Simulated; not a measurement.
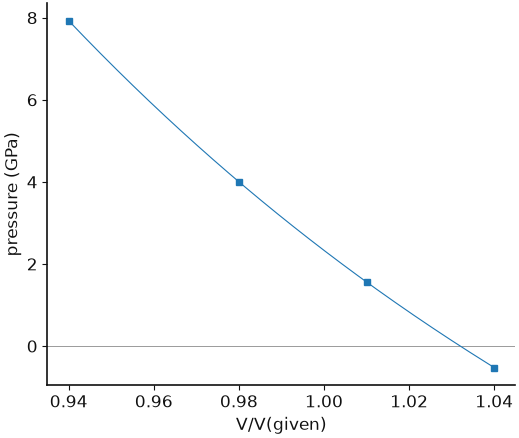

Plotted: pressure against V/V(given).

Method: periodic Kohn-Sham DFT of a crystal at fixed atoms, scaled to the stated factor times the given cell; pressure positive in compression, energy less spherical unpolarised free atoms. Level: PBE.

For which of these solids was it computed?
A. Si, Fd-3m (No. 227), 20.0 Å³/atom
B. InSe, R3m (No. 160), 28.8 Å³/atom
C. ZnS, P6_3mc (No. 186), 19.6 Å³/atom

Answer. C, ZnS: pressure from −0.523 GPa to 7.926 GPa. The others give: Si, pressure from −3.0 GPa to 8.8 GPa; InSe, pressure from −0.043 GPa to 5.481 GPa.

For InSe, limits of the calculation: field gradient without spin-orbit coupling on heavy atoms; the atomic fractions, and in a volume scan the shape, are frozen while scaling, which makes layered, chain and framework solids too stiff.

For ZnS, limits of the calculation: the atomic fractions, and in a volume scan the shape, are frozen while scaling, which makes layered, chain and framework solids too stiff.

Time and hardware: 20 timed runs behind this (inputs of 2 to 4 atoms) took 1.4 to 24 s of wall time each (median 2.1 s), on one thread of Intel Xeon Platinum 8488C (Sapphire Rapids). The hosts were shared, and the program was a development build.
